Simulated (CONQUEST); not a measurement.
**W: geometry relaxation (part 1 of 2)**

- system: W (2 atoms in the cell)
- method: Kohn-Sham DFT of a periodic cell, LDA, PseudoDojo NC LDA (CONQUEST 1.3)

The structure derives from an entry of the Crystallography Open Database. The run did not end well.

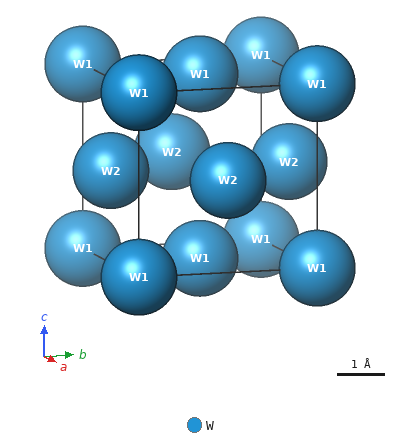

The starting structure (spheres-only view of the cell 2 times as large as that of the calculation, set on its symmetry axes, seen slightly off an axis; atoms are numbered from 1 in the order of the input).

## Input file
```
IO.Title W
IO.Coordinates coords.dat
IO.FractionalAtomicCoords F
IO.Iprint 2
IO.Iprint_init 1
General.NumberOfSpecies 1
General.PseudopotentialType hamann
AtomMove.TypeOfRun cg
Grid.GridCutoff 50
DM.SolutionMethod diagon
Diag.MPMesh T
Diag.GammaCentred T
Diag.MPMeshX 4
Diag.MPMeshY 4
Diag.MPMeshZ 3
Diag.kT 0.00367493
minE.SCTolerance 1e-6
SC.MaxIters 100
IO.AtomChargeOutput T
SC.WaveDependentMetric T
AtomMove.NumSteps 25
AtomMove.WriteExtXYZ T
AtomMove.OutputFreq 1
AtomMove.WriteXSF F
AtomMove.MaxForceTol 1e-3
AtomMove.OptCell T
AtomMove.OptCellMethod 3
AtomMove.StressTolerance 0.2
AtomMove.CGLineMin safe
%block ChemicalSpeciesLabel
1 183.850 W
%endblock
```

Command:
```bash
Conquest
```

## The program's output
```
Simulation cell dimensions:     5.4251 a0 x     5.4251 a0 x     7.6723 a0

      Atomic coordinates (a0)
         Atom         X         Y         Z  Species
            1    0.0000    0.0000    0.0000        1
            2    2.7126    2.7126    3.8361        1

         Monkhorst-Pack mesh:   4 x   4 x   3 gamma-centred
        This calculation includes non-local pseudopotentials,
         with a maximum core radius of      7.87260436

    Job title: W
    Job to be run: Combined CG atomic and cell relaxation

    Ground state search:
      Support functions represented with PAO basis
      1:1 PAO to SF mapping
      Non-spin-polarised electrons
      Solving for the K matrix using diagonalisation
      Using Fermi-Dirac smearing

    Integration grid size:     20 x   20 x   32

    Integration grid spacing:  0.271 a0 x 0.271 a0 x 0.240 a0

    Number of species:  1
    --------------------------------------------------------
    |   #  mass (au)  Charge (e)  SF Rad (a0)  NSF  Label  |
    --------------------------------------------------------
    |   1    183.850      14.000        8.409   13  W      |
    --------------------------------------------------------
          SCF tolerance:                 0.00000100
          SCF iterations:               100

    LibXC version:  6. 2. 2
    Using the LDA functional Slater exchange
    Using the LDA functional Perdew & Wang

           radial cut-off to be used is taken to be max PAO cut-off radius for this species:    7.872604

           greatest ang. mom. for making density from PAOs:  2
    Minimum blocs/proc is      200. Maximum blocs/proc is      200
    set_atom_dens: In set_atomic_density, electrons :      28.000000000000
 matrix_size & matrix_size_padH =           26          26

    Screened ion int: energy:    -106.355342243134 Ha

    full_cg_run: starting relaxation with safemin line minimisation
    full_cg_run: tolerance:   0.0010Ha/a0 maximum steps:   25
      PulayMixSC: Starting Pulay mixing, A_up =  0.500 A_dn =  0.500
      PulayMixSC: Spin non-polarised calculation.
      PulayMixSC: with wave dependent metric, q1 =  0.100
          Harris-Foulkes Energy            :      -151.779650912252038 Ha
          Free Energy (E-TS)               :      -151.782974995742478 Ha
      PulayMixSC: Pulay iteration     1 residual:              0.23191E-02
          Harris-Foulkes Energy            :      -151.772136183822596 Ha
          Free Energy (E-TS)               :      -151.775676097594641 Ha
      PulayMixSC: Pulay iteration     2 residual:              0.92064E-03
          Harris-Foulkes Energy            :      -151.771337687606604 Ha
          Free Energy (E-TS)               :      -151.774866289773598 Ha
      PulayMixSC: Pulay iteration     3 residual:              0.16205E-03
          Harris-Foulkes Energy            :      -151.771306491943676 Ha
          Free Energy (E-TS)               :      -151.774848744628599 Ha
      PulayMixSC: Pulay iteration     4 residual:              0.14370E-04
          Harris-Foulkes Energy            :      -151.771307909805387 Ha
          Free Energy (E-TS)               :      -151.774848514680343 Ha
      PulayMixSC: Pulay iteration     5 residual:              0.28829E-05
          Harris-Foulkes Energy            :      -151.771307559589417 Ha
          Free Energy (E-TS)               :      -151.774848220660004 Ha
      PulayMixSC: Pulay iteration     6 residual:              0.50617E-06
      PulayMixSC: Reached SCF tolerance of  0.50617E-06 after      6 iterations
      | Number of electrons      =        28.000025
      | GS Energy as E-(1/2)TS   =      -151.773077890124711 Ha
      | Free Energy as E-TS      =      -151.774848220660004 Ha
      |* Harris-Foulkes energy   =      -151.771307559589417 Ha
      |* DFT total energy        =      -151.771307559465043 Ha

      force: Forces on atoms (Ha/a0)
      force:  Atom   X              Y              Z
      force:     1  -0.0000000000   0.0000000000   0.0000000000
      force:     2  -0.0000000000  -0.0000000000  -0.0000000000

      force: Maximum force :        0.00000000(Ha/a0) on atom         1 in z direction
      force: Force Residual:        0.00000000 Ha/a0
      force: Total stress:          6.07775301     6.07775301    12.73304141 GPa
      force: Average pressure:     -8.29618248 GPa

      get_E_and_F: Change in energy during last step of electronic optimisation:  0.35022E-06

    GeomOpt - Iter:    0 MaxF:   0.00000000 Ha/a0 H:    -151.77130756 Ha MaxS:  12.73304141 GPa

WARNING:  Maximum force below threshold; consider only optimising cell

      safemin_full: seeking bracketing triplet of points

      PulayMixSC: Starting Pulay mixing, A_up =  0.500 A_dn =  0.500
      PulayMixSC: Spin non-polarised calculation.
      PulayMixSC: with wave dependent metric, q1 =  0.100
          Harris-Foulkes Energy            :      -151.773269879872373 Ha
          Free Energy (E-TS)               :      -151.776588393596256 Ha
      PulayMixSC: Pulay iteration     1 residual:              0.24047E-03
          Harris-Foulkes Energy            :      -151.773119489180914 Ha
          Free Energy (E-TS)               :      -151.776479975894887 Ha
      PulayMixSC: Pulay iteration     2 residual:              0.79876E-04
          Harris-Foulkes Energy            :      -151.773093620464095 Ha
          Free Energy (E-TS)               :      -151.776469889654720 Ha
      PulayMixSC: Pulay iteration     3 residual:              0.13319E-04
          Harris-Foulkes Energy            :      -151.773093735676838 Ha
          Free Energy (E-TS)               :      -151.776469303032087 Ha
      PulayMixSC: Pulay iteration     4 residual:              0.28690E-06
      PulayMixSC: Reached SCF tolerance of  0.28690E-06 after      4 iterations
      | Number of electrons      =        28.000030
      | GS Energy as E-(1/2)TS   =      -151.774781519354462 Ha
      | Free Energy as E-TS      =      -151.776469303032087 Ha
      |* Harris-Foulkes energy   =      -151.773093735676838 Ha
      |* DFT total energy        =      -151.773093735555165 Ha
      get_E_and_F: Change in energy during last step of electronic optimisation: -0.11521E-06
      PulayMixSC: Starting Pulay mixing, A_up =  0.500 A_dn =  0.500
      PulayMixSC: Spin non-polarised calculation.
      PulayMixSC: with wave dependent metric, q1 =  0.100
          Harris-Foulkes Energy            :      -151.772212967364908 Ha
          Free Energy (E-TS)               :      -151.775210125828579 Ha
      PulayMixSC: Pulay iteration     1 residual:              0.21762E-03
          Harris-Foulkes Energy            :      -151.772072979106667 Ha
          Free Energy (E-TS)               :      -151.775116927263781 Ha
      PulayMixSC: Pulay iteration     2 residual:              0.72615E-04
          Harris-Foulkes Energy            :      -151.772043428601989 Ha
          Free Energy (E-TS)               :      -151.775107655394521 Ha
      PulayMixSC: Pulay iteration     3 residual:              0.10616E-04
          Harris-Foulkes Energy            :      -151.772042786173643 Ha
          Free Energy (E-TS)               :      -151.775106792234254 Ha
      PulayMixSC: Pulay iteration     4 residual:              0.17889E-06
      PulayMixSC: Reached SCF tolerance of  0.17889E-06 after      4 iterations
      | Number of electrons      =        28.000066
      | GS Energy as E-(1/2)TS   =      -151.773574789203934 Ha
      | Free Energy as E-TS      =      -151.775106792234254 Ha
      |* Harris-Foulkes energy   =      -151.772042786173643 Ha
      |* DFT total energy        =      -151.772042786154287 Ha
      get_E_and_F: Change in energy during last step of electronic optimisation:  0.64243E-06

      safemin_full: Interpolating minimum

      PulayMixSC: Starting Pulay mixing, A_up =  0.500 A_dn =  0.500
      PulayMixSC: Spin non-polarised calculation.
      PulayMixSC: with wave dependent metric, q1 =  0.100
          Harris-Foulkes Energy            :      -151.773181931956969 Ha
          Free Energy (E-TS)               :      -151.776568274221432 Ha
      PulayMixSC: Pulay iteration     1 residual:              0.19618E-03
          Harris-Foulkes Energy            :      -151.773134708903513 Ha
          Free Energy (E-TS)               :      -151.776491102812514 Ha
      PulayMixSC: Pulay iteration     2 residual:              0.62104E-04
          Harris-Foulkes Energy            :      -151.773139952618237 Ha
          Free Energy (E-TS)               :      -151.776483250862583 Ha
      PulayMixSC: Pulay iteration     3 residual:              0.88436E-05
          Harris-Foulkes Energy            :      -151.773140194796298 Ha
          Free Energy (E-TS)               :      -151.776483794712021 Ha
      PulayMixSC: Pulay iteration     4 residual:              0.12654E-05
          Harris-Foulkes Energy            :      -151.773139799649783 Ha
          Free Energy (E-TS)               :      -151.776483393110396 Ha
      PulayMixSC: Pulay iteration     5 residual:              0.46015E-06
      PulayMixSC: Reached SCF tolerance of  0.46015E-06 after      5 iterations
      | Number of electrons      =        28.000039
      | GS Energy as E-(1/2)TS   =      -151.774811596380090 Ha
      | Free Energy as E-TS      =      -151.776483393110396 Ha
      |* Harris-Foulkes energy   =      -151.773139799649783 Ha
      |* DFT total energy        =      -151.773139797796262 Ha

      force: Forces on atoms (Ha/a0)
      force:  Atom   X              Y              Z
      force:     1   0.0000000000  -0.0000000000  -0.0000000000
      force:     2   0.0000000000   0.0000000000   0.0000000000

      force: Maximum force :        0.00000000(Ha/a0) on atom         1 in z direction
      force: Force Residual:        0.00000000 Ha/a0
      force: Total stress:         -6.66858045    -6.66858045     5.65899762 GPa
      force: Average pressure:      2.55938776 GPa

      get_E_and_F: Change in energy during last step of electronic optimisation:  0.39515E-06

      safemin_full: exit after    3 iterations with enthalpy     -151.7731397996 Ha

      Simulation cell dimensions:     5.3680 a0 x     5.3680 a0 x     7.5029 a0

      Atomic coordinates (a0)
         Atom         X         Y         Z  Species
            1   -0.0000    0.0000    0.0000        1
            2    2.6840    2.6840    3.7514        1

    GeomOpt - Iter:    1 MaxF:   0.00000000 Ha/a0 H:    -151.77313980 Ha MaxS:   6.66858045 GPa/
    Force Residual:              0.00000000 Ha/a0
    Maximum force:               0.00000000 Ha/a0
    Force tolerance:             0.00100000 Ha/a0
    Maximum stress:              6.66858045 GPa
    Stress tolerance:            0.20000000 GPa
    Change in stress:            2.91414290 GPa
    Enthalpy change:            -0.00183224 Ha
    Enthalpy tolerance:          0.00001000 Ha

      safemin_full: seeking bracketing triplet of points
```
